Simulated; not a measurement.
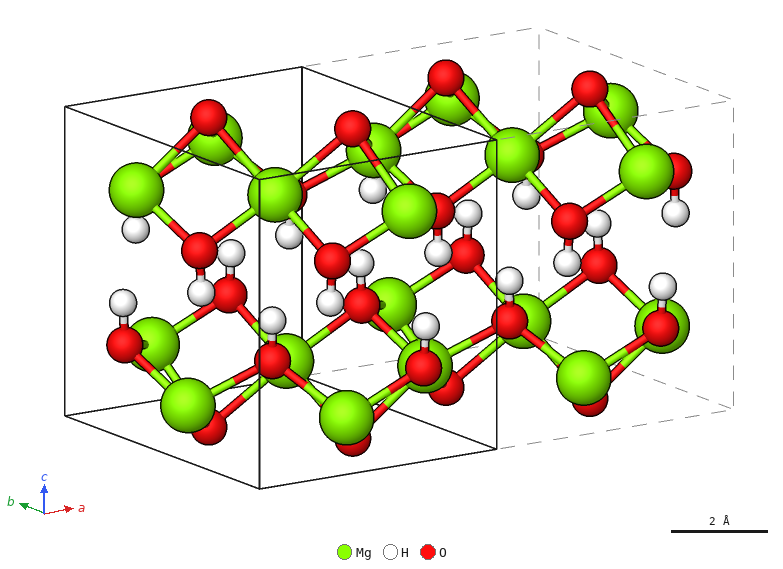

The crystal in a ball-and-stick representation, seen from a general direction. A block of 2×1×1 cells is shown, with one conventional unit cell in solid outline.

What structure is drawn here?

The formula is Mg3H3O4. It is primitive hexagonal, space group P-31m (No. 162). Cell content 6 Mg, 6 H, 8 O; Z = 2. The neighbours of Mg are five O at about 1.9 to 2.2 Å. Each H is bonded to one O at about 1.0 Å. O takes two kinds of site: 6k with three Mg and one H in a distorted tetrahedral arrangement (about 1.9 to 2.0 Å to Mg, 1.0 Å to H); 2c with six Mg in a distorted octahedral arrangement at about 2.2 Å. The contacts within bonding distance build Mg3H3O4 layers parallel to (001).

Provenance: an entry, possibly a prediction, of the Crystallography Open Database. Later steps of the study changed the cell or its atoms. The atoms were relaxed in a fixed cell with DFT PBEsol, scalar-relativistic, plane waves, PAW.

At this level of theory the cell isn't at rest (compressed, at 13 GPa), so its distances can differ from those at equilibrium, the more so the softer the solid.

The PBEsol relaxation behind this (20 atoms in its input) took 41 s of wall time on 4 threads of Arm Neoverse V1, with a peak memory of 0.72 GiB. The command was `dft run input.yaml --threads 4 --pin off --max-ram 9216MiB --backend cpu --events-out ev --progress --plain --runs-dir out`. The host was shared, so the time is rough. The program was a development build.
